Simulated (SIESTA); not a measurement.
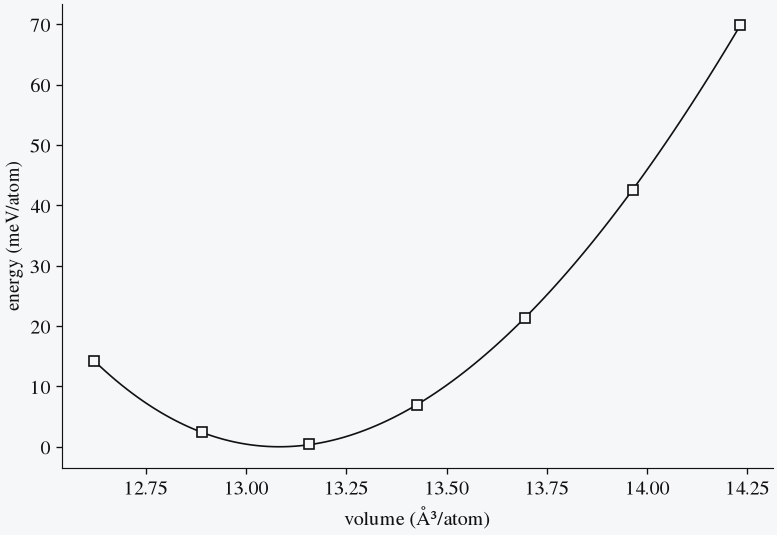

The figure shows the energy against volume for AlIr, space group Pm-3m (No. 221).

Structure:
```cif
data_structure
_symmetry_space_group_name_H-M 'P 1'
_symmetry_Int_Tables_number 1
_cell_length_a 2.9946
_cell_length_b 2.9946
_cell_length_c 2.9946
_cell_angle_alpha 90.000
_cell_angle_beta 90.000
_cell_angle_gamma 90.000
_cell_volume 26.85
loop_
_atom_site_label
_atom_site_type_symbol
_atom_site_fract_x
_atom_site_fract_y
_atom_site_fract_z
_atom_site_occupancy
Ir1 Ir 0.50000 0.50000 0.50000 1
Al1 Al 0.00000 0.00000 0.00000 1
```

Computed with SIESTA 5.4.2: DFT in numerical atomic orbitals with pseudopotentials, no spin polarisation; energies at scaled volumes of the given cell, shape and fractions fixed, counted from the fit's minimum, third-order Birch-Murnaghan fit. Level: LDA.

- k mesh: 9×9×9
- occupations: Fermi–Dirac
- smearing width: 0.05 eV
- potentials: PseudoDojo 0.4 standard, converted to PSML, two zetas on semicore shells
- program settings: basis DZP, mesh cutoff 800 Ry

This calculation gives: equilibrium volume 13.08 Å³/atom and bulk modulus 261 GPa.

Now Ir is replaced by Ru on all its sites, which gives AlRu in the same structure. What happens?

The equilibrium volume falls from 13.08 to 12.97 Å³/atom (−0.8 %) and the bulk modulus falls from 261 to 233 GPa (−11 %).

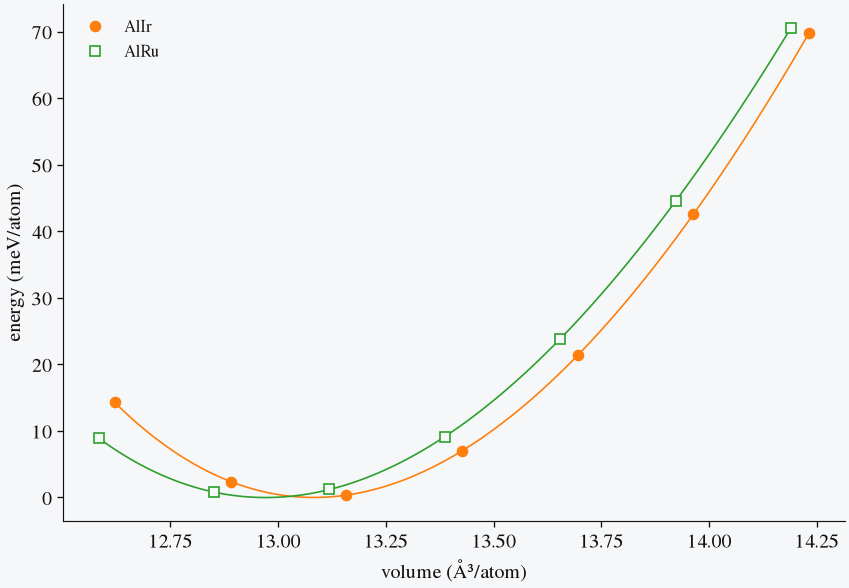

The two results together.

For AlIr, limits of the calculation: mulliken charges of long orbitals; short basis over semicore shells; valence orbitals made in semicore potential.

For AlRu, limits of the calculation: mulliken charges of long orbitals.

V0 and the bulk modulus come from third-order Birch–Murnaghan fits.

Timing: of two timed runs behind this (LDA equation of state; inputs of 2 atoms), the shorter needed 14 min of wall time and the longer 15 min, on one thread of Arm Neoverse V1 or Arm Neoverse V2. The hosts were shared, so the times are rough.
